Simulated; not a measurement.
```
CELL_PARAMETERS angstrom
-3.93644 3.93644 -3.93644
-3.93644 0.00000 7.87287
7.87287 3.93644 0.00000
ATOMIC_POSITIONS crystal
Sr 0.42857 0.71429 0.57143
Sr 0.28571 0.14286 0.71429
Sr 0.57143 0.28571 0.42857
Sr 0.14286 0.57143 0.85714
Sr 0.00000 0.00000 0.00000
Sr 0.85714 0.42857 0.14286
Sr 0.71429 0.85714 0.28571
Ti 0.92857 0.71429 0.57143
Ti 0.78571 0.14286 0.71429
Ti 0.07143 0.28571 0.42857
Ti 0.64286 0.57143 0.85714
Ti 0.50000 0.00000 0.00000
Ti 0.35714 0.42857 0.14286
Ti 0.21429 0.85714 0.28571
O 0.64286 0.57143 0.35714
O 0.50000 0.00000 0.50000
O 0.78571 0.14286 0.21429
O 0.35714 0.42857 0.64286
O 0.21429 0.85714 0.78571
O 0.07143 0.28571 0.92857
O 0.92857 0.71429 0.07143
O 0.85714 0.92857 0.64286
O 0.71429 0.35714 0.78571
O 0.00000 0.50000 0.50000
O 0.57143 0.78571 0.92857
O 0.42857 0.21429 0.07143
O 0.28571 0.64286 0.21429
O 0.14286 0.07143 0.35714
O 0.78571 0.64286 0.71429
O 0.64286 0.07143 0.85714
O 0.92857 0.21429 0.57143
O 0.50000 0.50000 0.00000
O 0.35714 0.92857 0.14286
O 0.21429 0.35714 0.28571
O 0.07143 0.78571 0.42857
```

Space group Pm-3m; a cell that goes back to a database of computed crystals (as listed there, or changed since), not necessarily the ambient phase; computed without spin polarisation.

Method: DFT PBE, scalar-relativistic, plane waves, PAW.

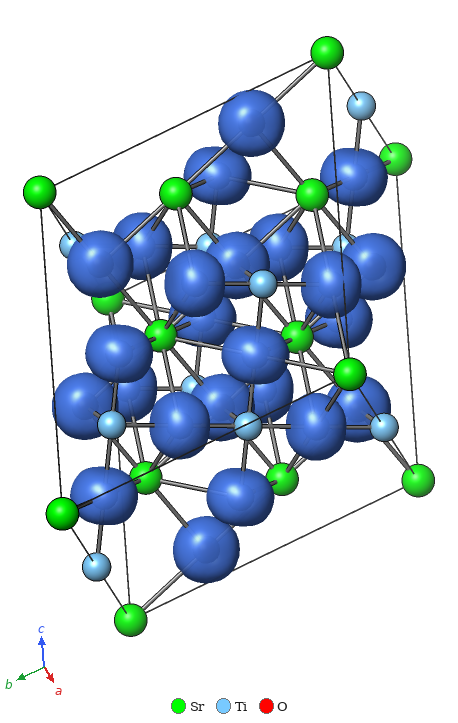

SrTiO3. Isosurface of the electron localisation function at 0.7 (blue), seen at an oblique angle. Only the valence region is drawn (cores and ρ < 0.01 e/Å³ removed). Sticks mark near contacts.

Core electrons are frozen (PAW), and the valence fields are smoothed inside the atomic spheres.

> Where are the electrons localised?

The ELF exceeds this value in 21 regions wrapped around O (the valence shell of each), counted in one cell of 35 atoms. Regions shared between cells count once. Along the contacts the grid gives the following. Ti–O (1.97 Å): the ELF peaks at about 0.80 in the valence shell of O, 0.6 Å from its nucleus, and is about 0.20 at the midpoint; no localised pair shows between them. Sr–O (2.78 Å): the ELF is about 0.05 at the midpoint; an ionic contact with no shared pair.

> Does the calculation give a band gap?

It is gapped, with a Kohn–Sham gap of 1.9 eV at the computed k-points (the band edges may lie off the mesh, which would make the gap smaller).

Time and hardware: the PBE single point behind this (35 atoms in its input) took 3.8 s of wall time on 8 threads of Intel Xeon 6975P-C (Granite Rapids), with a peak memory of 2.2 GiB. Launch command: `dft run input.yaml --threads 8 --pin off --max-ram 16384MiB --backend cpu --events-out ev --progress --plain --runs-dir out`. The host was shared with other jobs. The program was a development build.
